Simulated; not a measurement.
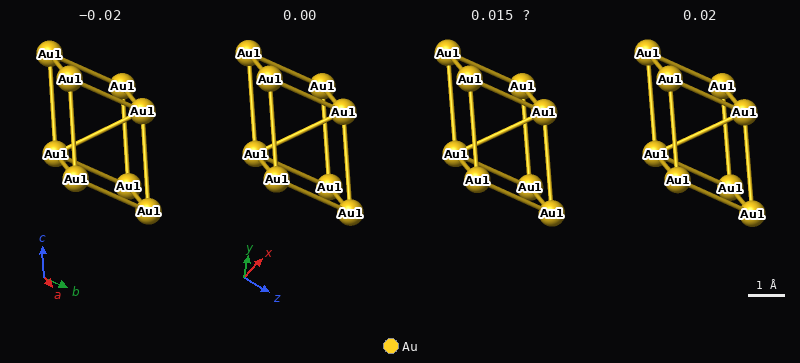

Energy scan for a crystal of Au (Im-3m), in which the cell is strained along z alone, with the atoms kept at their fractional coordinates. x, y and z are the Cartesian axes of the input. Style: ball-and-stick. Shown: the cell of the calculation, slightly off an axis.

These are results of an electronic-structure code, DFT r2SCAN, scalar-relativistic, plane waves, PAW, not measurements. Set-up: plane-wave cutoff 500 eV; k-point mesh 20 × 20 × 20; occupations gaussian; smearing width 0.15 eV; no spin polarisation. Energies (free energies at the smearing named) are counted from the cell as listed in its source, which wasn't relaxed.

| strain | E − E(ref) (meV/atom) |
| --- | --- |
| −0.0200 | −7.9 |
| −0.0150 | −6.5 |
| −0.0100 | −4.7 |
| −0.0050 | −2.5 |
| 0.0000 | 0.0 |
| 0.0050 | 2.9 |
| 0.0100 | 6.1 |
| 0.0150 | ? |
| 0.0175 | 11.4 |
| 0.0200 | 13.3 |

### Fill in the missing row.

A straight line between the two neighbours gives 9.6 meV/atom. A cubic through the four nearest rows (0.0050, 0.0100, 0.0175, 0.0200) gives, with Lagrange weights, (−0.0667)(2.9) + (0.3333)(6.1) + (1.0667)(11.4) + (−0.3333)(13.3) = 9.6 meV/atom. The calculation gives 9.6 meV/atom, so the cubic is right to the digits shown and so is the straight line.

The whole profile:

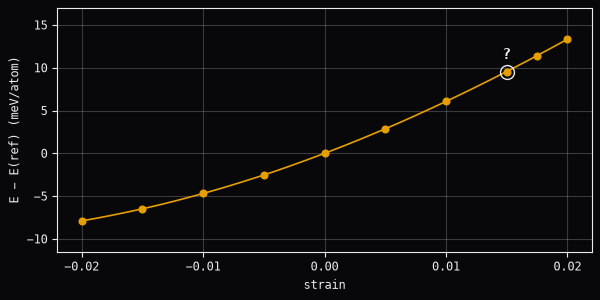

Time and hardware: 10 of the runs behind this (r2SCAN single point) took 13 to 25 s of wall time each (median 14 s), on one thread of Intel Xeon at 2.5 GHz (Skylake/Cascade Lake) or Intel Xeon at 2.7 GHz. Launch command: `dft run input.yaml --threads 1 --pin off --max-ram 2560MiB --backend cpu --events-out ev --progress --plain --runs-dir out`. The hosts were shared, and the program was a development build.
